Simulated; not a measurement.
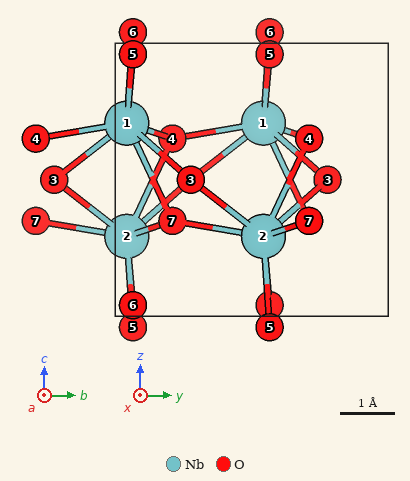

Energy scan for crystalline Nb₂O₅ (C2), in which the cell is strained along z alone, with the atoms kept at their fractional coordinates. x, y and z are the Cartesian axes of the input. The picture shows the reference cell. The picture is a ball-and-stick view of the conventional cell (2 times the calculation's cell), seen along the a axis. Lengths and directions refer to the drawn axes.

Computed with an electronic-structure code, DFT PBEsol, scalar-relativistic, plane waves, PAW. (plane-wave cutoff 420 eV; k-point mesh 8 × 8 × 6; occupations gaussian; smearing width 0.05 eV; no spin polarisation). Energies (free energies at the smearing named) are counted from the relaxed crystal.

```xyz
7
Lattice="2.9807 -2.5449 0.0080 2.9807 2.5449 0.0080 -2.6870 0.0000 5.0749" Properties=species:S:1:pos:R:3 pbc="T T T"
Nb    2.9211    0.2166    3.6028
Nb    0.3535    0.2166    1.4881
O     1.6373   -1.1347    2.5454
O     0.8016    1.0675    3.3100
O    -1.5214    0.3318    4.8730
O     4.7959    0.3318    0.2179
O     2.4729    1.0675    1.7809
```

Question: Predict the energy profile (the strain: −0.100, −0.075, −0.050, 0.000, 0.025, 0.075, 0.100).

Answer:
| strain | energy change (meV/atom) |
| --- | --- |
| −0.100 | 255.1 |
| −0.075 | 135.2 |
| −0.050 | 56.6 |
| 0.000 | 0.0 |
| 0.025 | 11.8 |
| 0.075 | 94.9 |
| 0.100 | 159.6 |

Of the computed points the lowest is at the strain 0.00, 0.0 meV/atom. The distortion keeps the space group C2. At the strain −0.10 the cell of the drawing goes c 5.742 → 5.299 Å, β 117.7° → 120.3°.

As a plot:

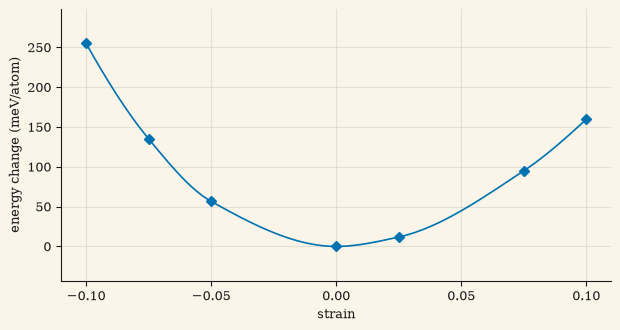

Cost: 7 of the runs behind this (PBEsol single point; inputs of 7 atoms) took 17 to 25 s of wall time each (median 21 s), on 2 threads of Intel Xeon Platinum 8259CL (Skylake/Cascade Lake). Launch command: `dft run input.yaml --threads 2 --pin off --max-ram 5120MiB --backend cpu --events-out ev --progress --plain --runs-dir out`. The hosts were shared with other jobs. The program was a development build.
